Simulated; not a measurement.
## Single-point calculation of LaTiO₃ (part 1 of 2)

- system: LaTiO₃ (5 atoms in the cell)
- method: DFT, PBE, plane waves, PAW, Ueff = 4 eV on Ti d, spin-polarised

The structure comes from a database or a generator, so it may or may not be a known phase. Figures and captions count atoms from 1; the log counts them from 0 in places.

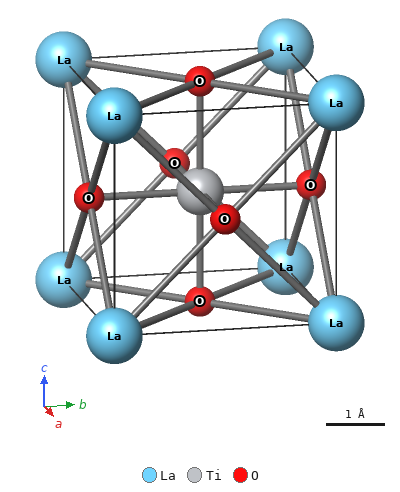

The structure (ball-and-stick view of the cell of the calculation, seen slightly off an axis).

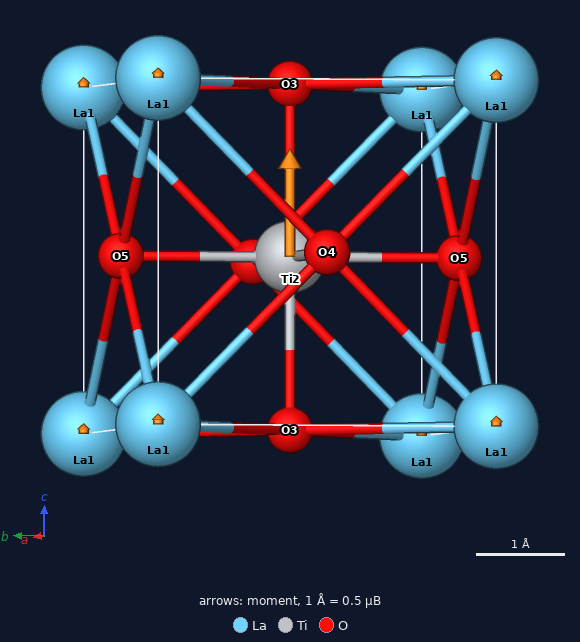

Magnetic moments of the sites as orange arrows (ball-and-stick view of the cell of the calculation, seen at an oblique angle; atoms are numbered from 1 in the order of the input); small moments hardly show. The run is collinear, so the axis drawn is arbitrary. Site moments: Ti2 (0.62 μB); La1 (0.06 μB). They are counted near the atoms and needn't add up to the moment of the cell.

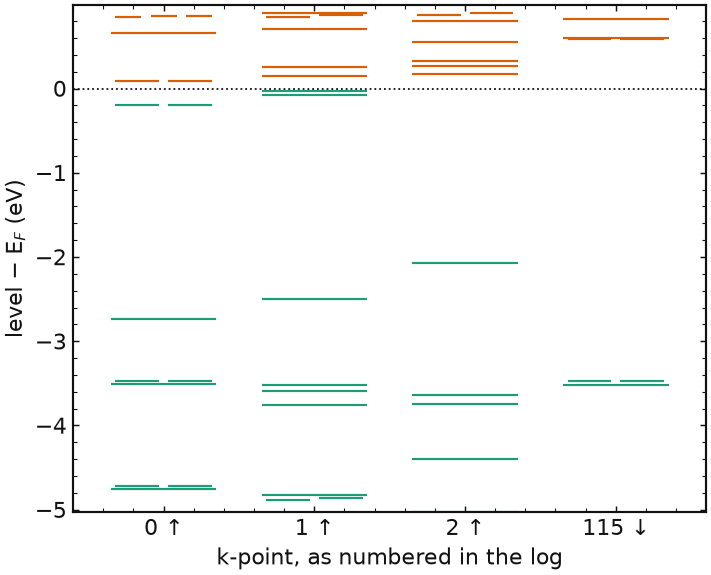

Kohn–Sham levels near the Fermi level (dotted) at the few k-points that the log prints; levels within 0.02 eV of each other stand side by side. The system is metallic on the full mesh.

These pictures come from the run below.

Input file:
```yaml
crystal:
  lattice:
    - [3.9542390717, 0.0, 0.0]
    - [0.0, 3.9542390717, 0.0]
    - [0.0, 0.0, 3.9542390717]
  atoms:
    - { symbol: La, position: [0.0, 0.0, 0.0] }
    - { symbol: Ti, position: [0.5, 0.5, 0.5], spin: 1.0 }
    - { symbol: O, position: [0.5, 0.5, 0.0] }
    - { symbol: O, position: [0.0, 0.5, 0.5] }
    - { symbol: O, position: [0.5, 0.0, 0.5] }
basis:
  ecutwfc: 420
kpoints:
  mp_grid: { grid: [10, 10, 10] }
hamiltonian:
  xc: pbe
  hubbard: { sites: [{ species: Ti, l: d, u_eff: 4.0 }] }
scf:
  occupations: { method: gaussian, width: 0.1 }
  lower_state_search: standard
output:
  forces: true
  eigenvalues: true
  stress: true
magnetization:
  spin_polarized: true
```

Launched with:
```bash
dft run input.yaml --threads 1 --pin off --max-ram 2560MiB --backend cpu --events-out ev --progress --plain --runs-dir out
```

What the program printed:
```
La: projections on atomic orbitals take those of the free atom [Kr 4d10] 4f0 5s2 5p6 5d1 6s2, of charge +0.00 (hamiltonian.pseudopotentials.projection_atoms); the dataset's partial waves leave at most 1.9e-5 of an orbital's norm unspanned inside its sphere
Ti: projections on atomic orbitals take those of the free atom [Ne] 3s2 3p6 3d2 4s2, of charge +0.00 (hamiltonian.pseudopotentials.projection_atoms); the dataset's partial waves leave at most 4.1e-7 of an orbital's norm unspanned inside its sphere
O: projections on atomic orbitals take those of the free atom [He] 2s2 2p4, of charge +0.00 (hamiltonian.pseudopotentials.projection_atoms); the dataset's partial waves leave at most 1.9e-8 of an orbital's norm unspanned inside its sphere
Engine: dft, x86_64-unknown-linux-gnu
Pseudopotentials: kind: paw
Pseudopotential: La, paw, valence charge 11, recommended cutoff 420 eV (normal), La.paw
Pseudopotential: Ti, paw, valence charge 12, recommended cutoff 420 eV (normal), Ti.paw
Pseudopotential: O, paw, valence charge 6, recommended cutoff 420 eV (normal), O.paw
Functional definition: PBE
  parameter kappa = 0.804
  parameter beta = 0.06672455060314922
  exchange = pbe_x(kappa = kappa, mu = beta*pi^2/3)
  correlation = pbe_c(beta = beta)
Crystal: 5 atoms, lattice volume = 61.829 Å³
Basis set: ecut = 420 eV, 1213 PW (Γ), exchange–correlation on 54×54×54 points (8 copies of the dense FFT grid, shifted against one another)
Bands: 26, of which v1, the nominal top of the filled ones, is band 21 counted from 1 (20 counted from 0)
Symmetry: 48 space group operations
Space group: Pm-3m (ITA 221), of the structure as read, at distance tolerance 4.0e-5 Å
Magnetic group: BNS 221.92 (UNI 1594), of the structure as read, at distance tolerance 4.0e-5 Å
k-points: 56 of 1000
Non-local potential: La, projectors of the file, l = 0: 3, l = 1: 2, l = 2: 2, l = 3: 3
Non-local potential: Ti, projectors of the file, l = 0: 3, l = 1: 2, l = 2: 3, l = 3: 1
Non-local potential: O, projectors of the file, l = 0: 2, l = 1: 2, l = 2: 1
PAW form: soft (Blöchl's): semilocal exchange-correlation on the pseudo side does not see the compensation charge
PAW one-centre angular grid: La, 590 points (default); XC on 64 Gauss nodes
PAW one-centre angular grid: Ti, 590 points (default); XC on 64 Gauss nodes
PAW one-centre angular grid: O, 110 points (default); XC on 64 Gauss nodes
Initial density: superposition of atomic densities (chi_scale 0.1, normalization cell, long waves kept (reshape's long-wave potential 0.00 eV rms))
Starting moments: Σ|m| = 1 μB on 1 of 5 sites
Initial wavefunctions: pseudopotential atomic-orbital guess
Functional: x = pbe(κ = 0.804, μ = 0.2195149727645171), c = pbe(β = 0.06672455060314922)
SCF iter   1: F=—  HF=-10457.096070 eV  |F-HF|=—  |Δ(HF+E_count)|=         —  Δρ=6.20e-2 (↑6.20e-2 ↓3.12e-2)  dr2=6.67e0  dr2_m=2.95e-1  M=0.493 μB ∫|m|=0.766 μB  β_m=0.30  ethr=3.10e-3  ⟨swp⟩=4.5  Hψ=24117  notcnv=0
automatic band count: the SCF goes on with 31 bands, as 26 were too few: the levels above may hold too much charge
preconditioner: auto → Kerker (q_TF=auto, 2.548 Å⁻¹)  [metal: Δε(μ)=0.012 eV  Ē_g=11.284 eV  σ=0.100 eV  W_gap=0.07  n_scr=18 (ndim 8)  ℏωp=26.3 eV  f_vac=0.000  D(μ)=12.84/eV (n_scr^D=250)]
spin=Collinear: Kerker preconditioning applied to the charge; magnetization (m = ρ↑ − ρ↓) channel mixes plain (no charge-response kernel on spin).
SCF iter   2: F=—  HF=-10456.684909 eV  |F-HF|=—  |Δ(HF+E_count)|=   4.11e-1  Δρ=1.68e-2 (↑1.68e-2 ↓1.63e-2)  dr2=3.47e-1  dr2_m=1.46e-2  M=0.849 μB ∫|m|=1.020 μB  β_m=1.00  ethr=3.10e-3  ⟨swp⟩=3.0  Hψ=7572  notcnv=0  defer=26
SCF iter   3: F=—  HF=-10456.781528 eV  |F-HF|=—  |Δ(HF+E_count)|=   9.66e-2  Δρ=1.22e-2 (↑1.22e-2 ↓1.17e-2)  dr2=1.98e-1  dr2_m=1.82e-3  M=0.925 μB ∫|m|=1.113 μB  β_m=1.00  ethr=8.47e-4  ⟨swp⟩=2.4  Hψ=5125  notcnv=0  defer=43
SCF iter   4: F=—  HF=-10456.895180 eV  |F-HF|=—  |Δ(HF+E_count)|=   1.14e-1  Δρ=1.27e-2 (↑1.27e-2 ↓3.22e-3)  dr2=1.95e-1  dr2_m=1.53e-2  M=0.889 μB ∫|m|=1.105 μB  β_m=0.30  ethr=4.83e-4  ⟨swp⟩=3.1  Hψ=8272  notcnv=0  defer=87
SCF iter   5: F=—  HF=-10456.880087 eV  |F-HF|=—  |Δ(HF+E_count)|=   1.51e-2  Δρ=2.79e-3 (↑2.79e-3 ↓1.73e-3)  dr2=1.35e-2  dr2_m=7.83e-4  M=0.940 μB ∫|m|=1.143 μB  β_m=1.00  ethr=4.75e-4  ⟨swp⟩=2.2  Hψ=5420  notcnv=0  defer=160
SCF iter   6: F=—  HF=-10456.895212 eV  |F-HF|=—  |Δ(HF+E_count)|=   1.51e-2  Δρ=3.65e-3 (↑3.65e-3 ↓1.80e-3)  dr2=3.23e-2  dr2_m=7.21e-4  M=0.961 μB ∫|m|=1.169 μB  β_m=1.00  ethr=3.29e-5  ⟨swp⟩=1.6  Hψ=3838  notcnv=0  defer=161
SCF iter   7: F=—  HF=-10456.899481 eV  |F-HF|=—  |Δ(HF+E_count)|=   4.27e-3  Δρ=1.23e-3 (↑8.25e-4 ↓1.23e-3)  dr2=1.25e-3  dr2_m=4.56e-4  M=0.950 μB ∫|m|=1.167 μB  β_m=0.30  ethr=3.29e-5  ⟨swp⟩=2.1  Hψ=5085  notcnv=0  defer=161
SCF iter   8: F=—  HF=-10456.903091 eV  |F-HF|=—  |Δ(HF+E_count)|=   3.61e-3  Δρ=1.20e-3 (↑1.03e-3 ↓1.20e-3)  dr2=5.76e-3  dr2_m=3.90e-5  M=0.960 μB ∫|m|=1.176 μB  β_m=1.00  ethr=3.04e-6  ⟨swp⟩=2.0  Hψ=4115  notcnv=0  defer=161
SCF iter   9: F=—  HF=-10456.904232 eV  |F-HF|=—  |Δ(HF+E_count)|=   1.14e-3  Δρ=5.98e-4 (↑5.98e-4 ↓5.39e-4)  dr2=1.06e-4  dr2_m=1.53e-4  M=0.955 μB ∫|m|=1.176 μB  β_m=0.30  ethr=3.04e-6  ⟨swp⟩=2.0  Hψ=6380  notcnv=0  defer=161
SCF iter  10: F=—  HF=-10456.904989 eV  |F-HF|=—  |Δ(HF+E_count)|=   7.57e-4  Δρ=3.97e-4 (↑3.59e-4 ↓3.97e-4)  dr2=4.12e-5  dr2_m=7.41e-5  M=0.957 μB ∫|m|=1.178 μB  β_m=0.30  ethr=2.59e-7  ⟨swp⟩=2.2  Hψ=5042  notcnv=0  defer=161
Mixer restart at iter 10: flushing history
spin-set hold released at iteration 10 (site moments contracting): the magnetisation degrees of freedom join the quasi-Newton model from the next iteration; the mixer history was flushed
SCF iter  11: F=—  HF=-10456.905420 eV  |F-HF|=—  |Δ(HF+E_count)|=   4.31e-4  Δρ=3.08e-4 (↑1.71e-4 ↓3.08e-4)  dr2=1.28e-4  dr2_m=2.27e-5  M=0.959 μB ∫|m|=1.180 μB  β_m=0.65  ethr=1.01e-7  ⟨swp⟩=2.0  Hψ=4630  notcnv=0  defer=209
SCF iter  12: F=—  HF=-10456.905911 eV  |F-HF|=—  |Δ(HF+E_count)|=   4.92e-4  Δρ=1.76e-4 (↑1.76e-4 ↓1.07e-4)  dr2=3.36e-5  dr2_m=6.39e-6  M=0.961 μB ∫|m|=1.183 μB  β_m=0.74  ethr=1.01e-7  ⟨swp⟩=2.3  Hψ=5645  notcnv=0  defer=209
SCF iter  13: F=—  HF=-10456.905931 eV  |F-HF|=—  |Δ(HF+E_count)|=   2.00e-5  Δρ=6.88e-5 (↑6.88e-5 ↓4.58e-5)  dr2=1.22e-5  dr2_m=5.54e-7  M=0.961 μB ∫|m|=1.185 μB  β_m=0.86  ethr=8.19e-8  ⟨swp⟩=2.4  Hψ=5313  notcnv=0  defer=209
SCF iter  14: F=—  HF=-10456.905931 eV  |F-HF|=—  |Δ(HF+E_count)|=   1.62e-7  Δρ=6.29e-5 (↑6.29e-5 ↓3.64e-5)  dr2=4.84e-6  dr2_m=3.40e-7  M=0.961 μB ∫|m|=1.185 μB  β_m=0.80  ethr=2.97e-8  ⟨swp⟩=2.0  Hψ=4751  notcnv=0  defer=209
SCF iter  15: F=—  HF=-10456.905931 eV  |F-HF|=—  |Δ(HF+E_count)|=   6.00e-7  Δρ=1.82e-5 (↑1.82e-5 ↓1.01e-5)  dr2=2.41e-7  dr2_m=4.94e-8  M=0.961 μB ∫|m|=1.185 μB  β_m=0.90  ethr=1.18e-8  ⟨swp⟩=2.1  Hψ=4424  notcnv=0  defer=209
iter 16 did not close the SCF: its close was put off for a magnetic moment that had not settled (scf_convergence_deferred on its scf_iter line)
SCF iter  16: F=-10456.905931 eV  HF=-10456.905931 eV  |F-HF|=4.36e-8  |Δ(HF+E_count)|=   7.43e-8  Δρ=5.76e-6 (↑5.76e-6 ↓3.05e-6)  dr2=6.50e-8  dr2_m=2.49e-9  M=0.961 μB ∫|m|=1.185 μB  β_m=0.95  ethr=2.44e-10  ⟨swp⟩=8.9  Hψ=14002  notcnv=0
SCF iter  17: F=-10456.905931 eV  HF=-10456.905931 eV  |F-HF|=4.37e-10  |Δ(HF+E_count)|=  2.51e-10  Δρ=1.07e-6 (↑8.34e-7 ↓1.07e-6)  dr2=2.25e-9  dr2_m=4.82e-11  M=0.961 μB ∫|m|=1.185 μB  ethr=1.58e-10  ⟨swp⟩=2.1  Hψ=9986  notcnv=0
SCF 1 converged in 17 iterations: F = -10456.905931 eV  dr2 = 2.25e-9
  greatest PAW one-centre occupation: 0.999 electrons in one spin orbital (limit 2), on the Ti atom at site 1 (counted from 0), in its partial waves of l = 0
Bands: 31, of which v1, the nominal top of the filled ones, is band 21 counted from 1 (20 counted from 0)
Symmetry: 12 space group operations
k-points: 116 of 1000
Initial density: read from a saved state, or passed on in memory by an earlier SCF of this step, an earlier step, the calling program or the single point that the run made first
Starting moments: Σ|m| = 1 μB on 1 of 5 sites; this step starts from the density that it was given
```

Timing: the run behind this (5 atoms in its input) took 3.7 min on one thread of AMD EPYC 9R45 (Zen 5), with a peak memory of 2 GiB. The host was shared with other jobs. The program was a development build.
